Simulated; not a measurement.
# A series of single points on CdO

System: CdO (Fm-3m, 2 atoms in the cell).
Method: Kohn-Sham DFT of a periodic cell, PBE0, built-in PAW, no spin polarisation.

The 6 runs differ only in the geometry, by an even scaling of the cell at fixed fractional positions. The structure derives from an entry of the Crystallography Open Database.

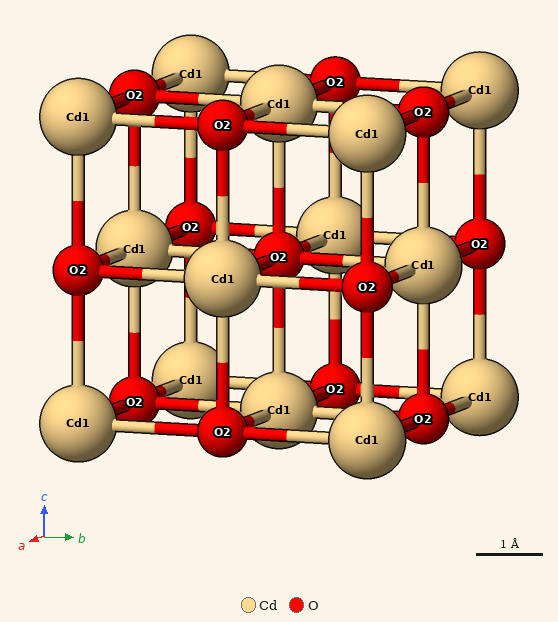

Figure 1. The structure of run 4 (ball-and-stick view of the cell 4 times as large as that of the calculation, set on its symmetry axes, seen slightly off an axis; atoms are numbered from 1 in the order of the input).

### Input of run 4
```yaml
crystal:
  lattice:
    - [0.0, 2.3495, 2.3495]
    - [2.3495, 0.0, 2.3495]
    - [2.3495, 2.3495, 0.0]
  atoms:
    - { symbol: Cd, position: [0.0, 0.0, 0.0] }
    - { symbol: O, position: [0.5, 0.5, 0.5] }
hamiltonian:
  xc: pbe0
  pseudopotentials: { kind: paw }
kpoints:
  mp_grid: { grid: [5, 5, 5] }
scf:
  occupations: { method: fermi_dirac, width: 0.05 }
output:
  forces: true
  stress: true
  eigenvalues: true
```

Command:
```bash
dft run input.yaml --threads 2 --pin off --max-ram 5632MiB --backend cpu --events-out ev --progress --plain --runs-dir out
```

Run 2 differs from it as follows:
```diff
-    - [0.0, 2.3495, 2.3495]
-    - [2.3495, 0.0, 2.3495]
-    - [2.3495, 2.3495, 0.0]
+    - [0.0, 2.3177461075, 2.3177461075]
+    - [2.3177461075, 0.0, 2.3177461075]
+    - [2.3177461075, 2.3177461075, 0.0]
```

### Results, with one run withheld

| run | volume per atom (Å³) | free energy per atom, from the lowest run given (meV) | pressure (GPa) | gap on the mesh (eV) |
| --- | --- | --- | --- | --- |
| 1 | 12.191 | 26.89 | 11.13 | 1.93 |
| 2 | 12.451 | ? | ? | ? |
| 3 | 12.710 | 3.35 | 3.65 | 1.80 |
| 4 | 12.970 | 0.00 | 0.49 | 1.73 |
| 5 | 13.488 | 7.28 | −4.84 | 1.60 |
| 6 | 13.748 | 17.14 | −7.09 | 1.54 |

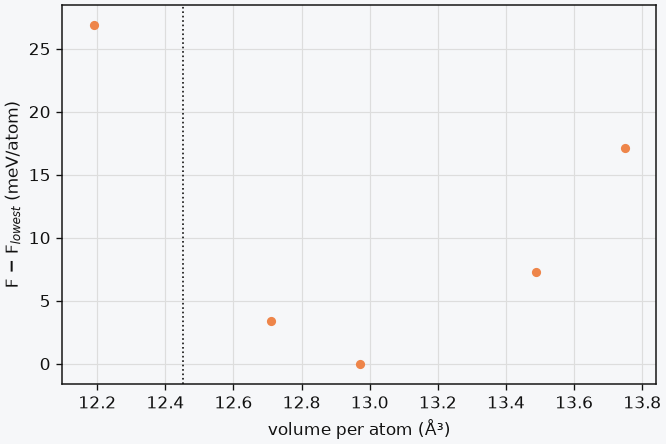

Figure 2. Free energy per atom of the runs given; the dotted line marks run 2.

Estimate the energy of run 2 from the others.

A cubic polynomial in V^(−2/3) (the Birch–Murnaghan form), fitted to the 5 runs given, misses them by at most 0.02 meV per atom. With x = V^(−2/3) − 0.18086 Å⁻², it reads F = −0.092499 + 118 x + 4.1317e+05 x² + 1.5544e+05 x³ (meV per atom). At run 2 it gives 12.12 meV per atom, and the run itself gives 11.85. The slope of the fit gives a pressure −dF/dV of 7.19 GPa there, and the run prints 7.18 GPa. The fit has its minimum at 13.017 Å³ per atom, where V d²F/dV² gives 148 GPa: the bulk modulus at this level, since symmetry fixes the shape and the positions. The gap on the mesh goes, without turning, from 1.93 eV in run 1 to 1.54 eV in run 6; run 2 has 1.86 eV. These are gaps of this functional on this mesh, which can miss the band edges; they aren't the measured gap.

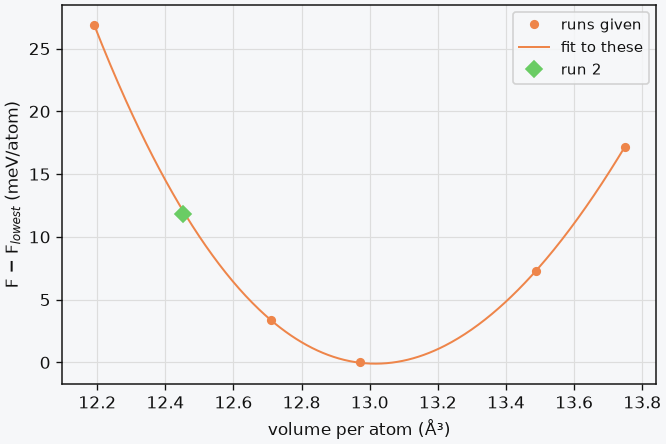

Figure 3. The fit and the withheld run.

### Output, shortened to warnings, some set-up lines, iterations and results (run 2)
```
Warning: output.stress: scf.convergence.dr2_threshold = 1e-7 eV (the SCF's general default) is looser than the 2e-10 eV advised for a printed stress (1e-10 eV for each atom of the cell: 2). What an SCF threshold leaves in a stress goes as its square root, and in the free energy as the threshold itself, and one threshold admits the most on a small cell: of the crystals measured, under no hybrid …
Warning: output.stress: scf.exx.energy_threshold = 1e-6 eV is looser than the 2e-8 eV advised for a stress under a hybrid functional (1e-8 eV for each atom of the cell: 2). Every SCF of the exchange loop can meet its threshold on dr2 while the loop round them stops early: no threshold on dr2 bounds what that leaves in the stress. Set scf.exx.energy_threshold to 2e-8 eV or tighter. The threshold …
Basis set: ecut = 420 eV, 531 PW (Γ), exchange–correlation on 48×48×48 points (8 copies of the dense FFT grid, shifted against one another)
Symmetry: 48 space group operations
k-points: 10 of 125
Initial density: superposition of atomic densities (neutral atoms: chi_scale 0, normalization atom), corrected by the library's trained network
[...]
SCF iter   1: F=—  HF=-8821.353881 eV  |F-HF|=—  |Δ(HF+E_count)|=         —  Δρ=1.28e-3  dr2=1.87e-4  ethr=1.77e-3  ⟨swp⟩=8.2  Hψ=750  notcnv=0
SCF iter   2: F=—  HF=-8821.353974 eV  |F-HF|=—  |Δ(HF+E_count)|=   9.27e-5  Δρ=4.13e-4  dr2=1.27e-5  ethr=5.01e-8  ⟨swp⟩=2.0  Hψ=756  notcnv=0
SCF iter   3: F=—  HF=-8821.354000 eV  |F-HF|=—  |Δ(HF+E_count)|=   2.59e-5  Δρ=1.91e-4  dr2=2.38e-6  ethr=4.90e-8  ⟨swp⟩=2.6  Hψ=309  notcnv=0
SCF iter   4: F=-8821.354009 eV  HF=-8821.354009 eV  |F-HF|=2.71e-8  |Δ(HF+E_count)|=   8.89e-6  Δρ=1.66e-5  dr2=2.39e-8  ethr=9.15e-9  ⟨swp⟩=3.0  Hψ=391  notcnv=0
SCF 1 converged in 4 iterations: F = -8821.354009 eV  dr2 = 2.39e-8
[... 5 lines ...]
SCF 2 stopped early in 5 iterations: F = -8824.290588 eV  dr2 = 6.81e-7
SCF iter   1: F=—  HF=-8824.290612 eV  |F-HF|=—  |Δ(HF+E_count)|=         —  Δρ=8.10e-5  dr2=4.14e-7  ethr=7.85e-7  ⟨swp⟩=3.7  Hψ=414  notcnv=0
SCF iter   2: F=—  HF=-8824.290613 eV  |F-HF|=—  |Δ(HF+E_count)|=   6.81e-7  Δρ=3.69e-5  dr2=1.11e-7  ethr=1.43e-9  ⟨swp⟩=4.0  Hψ=472  notcnv=0
SCF iter   3: F=-8824.290613 eV  HF=-8824.290613 eV  |F-HF|=2.40e-9  |Δ(HF+E_count)|=   3.21e-9  Δρ=1.07e-5  dr2=7.64e-9  ethr=4.18e-10  ⟨swp⟩=2.9  Hψ=328  notcnv=0
SCF 3 converged in 3 iterations: F = -8824.290613 eV  dr2 = 7.64e-9
  Residual-converged pass: ⟨swp⟩=3.0  Hψ=359  notcnv=0  max |occ|·‖R‖ = 2.4e-6 eV (tolerance 2.4e-6 eV)  dr2=7.49e-9  dr2_onsite=4.47e-9  max |Δocc| = 2.5e-16
hybrid outer 2: dexx = +6.524e-7 eV, tail = 5.61e-8 eV, Δε = 3.69e-3 eV (about 1.57e-4 eV left of the loop's levels)
hybrid SCF converged: 2 outer / 8 inner (+4 warm-up), last move |dexx| = 6.52e-7 eV, tail = 5.61e-8 eV
Stability not checked: this state was not tested for a lower state beside it, because the functional holds exact exchange (a hybrid, or Hartree-Fock), whose exchange loop this test does not read (fock_operator; see scf.lower_state_search)
Free energy (F): -8824.290613 eV
Frozen-core exchange: fock
Harris-Foulkes:  -8824.290613 eV  (|F-HF|=2.40e-9)
Internal energy: -8824.290613 eV  (E = F + TS)
E sigma→0 (E₀):  -8824.290613 eV
Fermi energy:    12.972500 eV
--- Per-component energies (eV) ---
  E_band       = -412.136068
  E_kinetic    = 683.479306
  E_local      = -2964.713414  (includes V_loc(G=0)·N_el)
  E_nonlocal   = 83.856832
  E_hartree    = 1383.064111
  E_xc         = -193.268943
  E_vxc        = -243.574212  (∫ρ·V_xc dr)
  E_exx        = -118.734814  (= α·E_x^exact, valence–valence)
  E_paw        = -4186.287631  (= ΣΔE_a)
  E_vpaw       = -499.849181  (= ΣTr[D̂ρ^β])
  E_aug_tail   = 0.002411  (compensation charges beyond the density's cutoff)
  E_ewald      = -3511.052546
  E_core_change = -0.635928  (= ΣΔE_core)
  E_smearing   = -0.000000  (= −TS)
  E_closure    = 0.000005  (closes the sum)
  Σ components = -8824.290613   (vs F -8824.290613, Δ=0.00e0)
--- Forces (eV/Å), atoms counted from 1 ---
  atom   1  Cd    -0.00000000    -0.00000000    -0.00000000
  atom   2  O      0.00000000    -0.00000000     0.00000000
  max |Σ_I F_I| component: 1.34e-29 eV/Å
--- Stress (GPa, compression-positive) ---
        7.176168       0.000000       0.000000
        0.000000       7.176168      -0.000000
        0.000000       0.000000       7.176168
  P = ⅓ Tr σ = 7.1762 GPa (71.762 kbar)
```

The program warns: the exchange loop's threshold is looser than advised for the stress; the SCF threshold is looser than advised for the printed stress.

Time and hardware: 6 timed runs behind this (PBE0 single point; inputs of 2 atoms) took 7.2 to 7.8 s of wall time each (median 7.7 s), on 2 threads of Arm Neoverse V1. The hosts were shared, so the times are rough. The program was a development build.
